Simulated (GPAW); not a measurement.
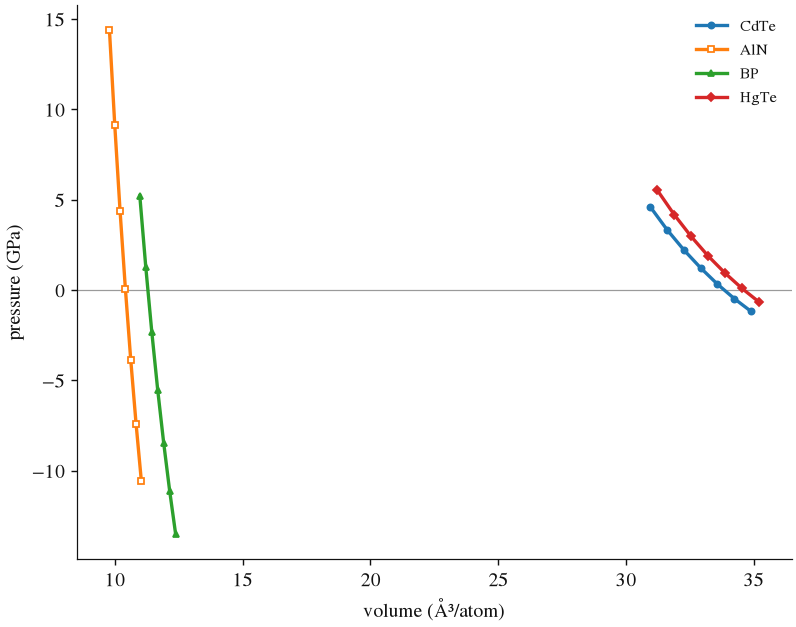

Caption: Pressure against volume, with one curve for each compound, for AlN, BP, CdTe and HgTe (all in space group F-43m (No. 216)).

Settings that differ: CdTe: wave cutoff 600 eV, k mesh 6×6×6; AlN: wave cutoff 800 eV, k mesh 10×10×10; BP: wave cutoff 800 eV, k mesh 10×10×10; HgTe: wave cutoff 600 eV, k mesh 6×6×6.

The fitted equilibrium volumes, smallest first, are AlN 10.453, BP 11.303, CdTe 33.843, HgTe 34.625 Å³/atom. The fitted bulk moduli, smallest first, are HgTe 40.9, CdTe 41.5, BP 175.0, AlN 202.7 GPa. For CdTe, the pressure falls from 4.61 GPa at volume 30.95 Å³/atom to −1.19 GPa at 34.90 Å³/atom, and changes sign near 33.84 Å³/atom. For AlN, the pressure falls from 14.39 GPa at volume 9.79 Å³/atom to −10.60 GPa at 11.04 Å³/atom, and changes sign near 10.42 Å³/atom. For BP, the pressure falls from 5.20 GPa at volume 10.98 Å³/atom to −13.52 GPa at 12.38 Å³/atom, and changes sign near 11.30 Å³/atom.

Calculation (GPAW 26.7.0): PAW DFT in plane waves, on a grid or in atomic orbitals, no spin polarisation; energies at scaled volumes of the given cell, shape and fractions fixed, counted from the fit's minimum, third-order Birch-Murnaghan fit. Level: revPBE with D3(BJ).

occupations Fermi–Dirac; smearing width 0.05 eV; potentials GPAW PAW data sets (gpaw data 1.2.1).

Note: spin-orbit coupling left out, heavy elements (HgTe).

Cost: 4 timed runs behind this (revPBE+D3(BJ) equation of state; inputs of 2 atoms) needed 65 to 93 s of wall time each, on one thread of various Arm Neoverse and Intel Xeon processors. The hosts were shared, so the times are rough.
